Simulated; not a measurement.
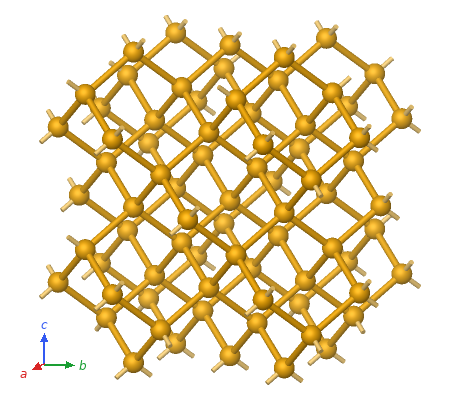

The net above was derived from one of the structures below (computed or model cells, partly hypothetical) by pruning terminal atoms and folding two-connected atoms into edges (only the bonds listed count; of a layer or chain structure one layer or chain is shown).

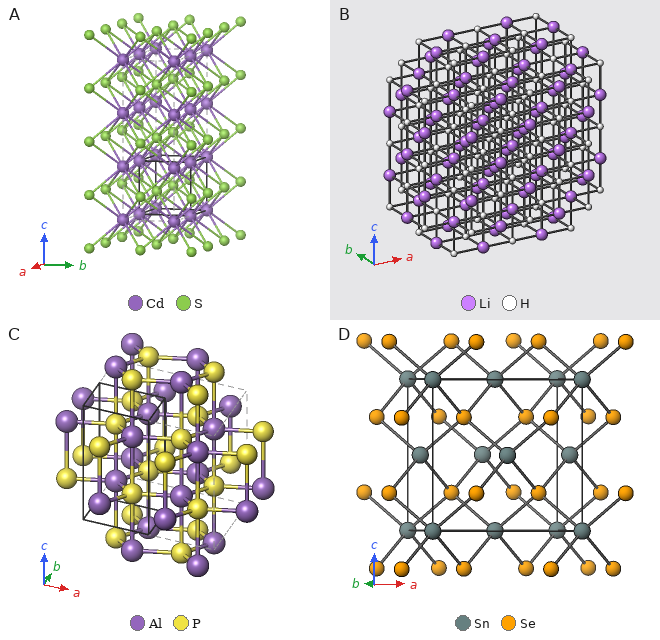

A: CdS (bonds: Cd–S below 3.3 Å)
B: LiH (bonds: H–Li below 2.2 Å)
C: AlP (bonds: Al–P below 3.1 Å)
D: SnSe (bonds: Se–Sn below 3.3 Å)
All are geometries used in or obtained from electronic-structure calculations.

Which structure gives this net?

Answer. D, SnSe: a uninodal 4-connected, three-periodic net; Sn and Se are 4-connected nodes. It is the dia net, known from diamond, zinc blende and cristobalite. The others give a uninodal 8-connected, three-periodic net (A), a uninodal 6-connected, three-periodic net (B) and a uninodal 5-connected, three-periodic net (C).

Time and hardware: 4 timed runs behind this (inputs of 2 to 4 atoms) needed 0.83 s to 4 min of wall time each, on 2 to 4 threads (processor not recorded). The program was a development build.
